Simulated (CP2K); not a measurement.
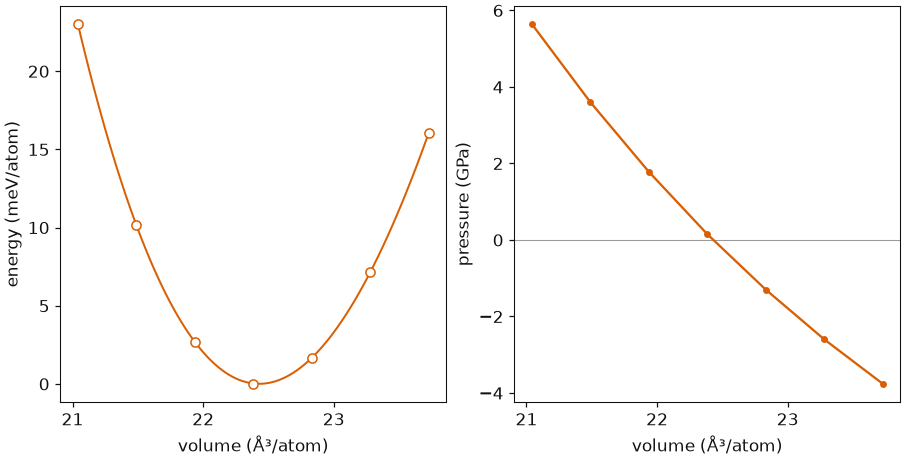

Plotted: energy and pressure against volume for SnP, space group I4mm (No. 107).

The given structure:
```yaml
crystal:
  lattice:
    - [4.07270, 0.00000, 0.00000]
    - [0.45082, 4.04767, 0.00000]
    - [-2.26176, -2.02384, 2.71577]
  atoms:
    - { symbol: Sn, position: [0.00061, 0.00061, 0.00000] }
    - { symbol: P, position: [0.57139, 0.57139, 0.00000] }
```

How it was computed, with CP2K 2026.2: DFT in Gaussian orbitals with a plane-wave density, no spin polarisation; energies at scaled volumes of the given cell, shape and fractions fixed, counted from the fit's minimum, third-order Birch-Murnaghan fit. Level: PBEsol with D4.

k mesh 10×10×10; occupations Fermi–Dirac; smearing width 0.05 eV; potentials GTH PBE with UZH TZVP basis; density cutoff 6123 eV; program settings ngrids 5, basis sets Sn TZVP-MOLOPT-PBE-GTH-q4, basis sets P TZVP-MOLOPT-PBE-GTH-q5, cutoff ry 450 Ry, rel cutoff ry 60 Ry.

### Give the fitted equation-of-state parameters.

A third-order Birch–Murnaghan fit gives V0 = 22.43 Å³/atom, B0 = 76.1 GPa and B′ = 4.7.

### Read off the course of the pressure.

It falls from 5.64 GPa at volume 21.04 Å³/atom to −3.76 GPa at 23.73 Å³/atom, and changes sign near 22.43 Å³/atom.

Caveats: shape and atomic fractions are frozen while scaling, which makes layered, chain and framework solids too stiff.

The PBEsol+D4 equation of state behind this (2 atoms in its input) needed 3.2 min of wall time on one thread of Arm Neoverse V1. The host was shared with other jobs, which can slow a run.
